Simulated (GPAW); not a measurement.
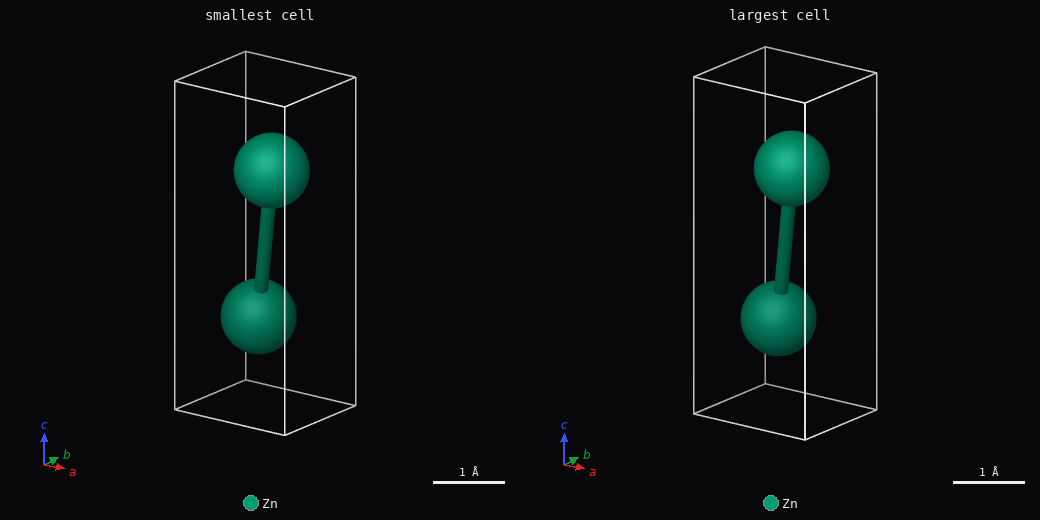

Zn, hexagonal close-packed (Mg type), space group P6₃/mmc (No. 194), relaxed (cell and atoms, zero pressure) with five choices of dispersion term on top of PBEsol; the smallest and the largest of the relaxed conventional cells are drawn to one scale (sticks follow a distance rule). The start was a structure as deposited in the Crystallography Open Database.

Alike in all runs: GPAW 26.7.0; functional PBEsol; potentials PAW data sets generated in the run's folder for this functional; cutoff 600 eV; k mesh 10 × 10 × 5 on the run's cell of 2 atoms; occupations fermi-dirac, width 0.05 eV; no spin polarisation; no spin-orbit coupling. All runs are metallic.

| level | volume (Å³/atom) | a (Å) | c (Å) |
| --- | --- | --- | --- |
| D3(BJ)-ATM | 13.64 | 2.577 | 4.743 |
| D3(BJ) | 13.49 | 2.571 | 4.711 |
| D4 | ? | ? | ? |
| D3 | 13.57 | 2.569 | 4.746 |
| none | 14.18 | 2.603 | 4.832 |

Question: What does D4 give?

Answer: Volume 13.84 Å³/atom; a 2.586 Å; c 4.779 Å. That is between D3(BJ)-ATM and none in volume.

Question: Order the levels by the relaxed volume, smallest first.

Answer: D3(BJ) (13.49 Å³/atom), D3 (13.57 Å³/atom), D3(BJ)-ATM (13.64 Å³/atom), D4 (13.84 Å³/atom), none (14.18 Å³/atom). Rows within a few tenths of a per cent can't be told apart.

Caveat: later steps reuse the first step's grids; the relaxed volumes lie -12 to -8 % from the starting cell; pairwise dispersion terms can overbind metals strongly.

Timing: 5 timed runs behind this (inputs of 2 atoms) took 3.5 to 4.8 min of wall time each (median 4 min), on one thread of Intel Xeon at 2.5 GHz (Skylake/Cascade Lake). For example: PBEsol+D4 cell relaxation, 3.5 min; PBEsol cell relaxation, 3.6 min; PBEsol+D3 cell relaxation, 4 min; PBEsol+D3(BJ) cell relaxation, 4.8 min. The times give a sense of scale, and aren't a controlled comparison. The hosts were shared with other jobs.
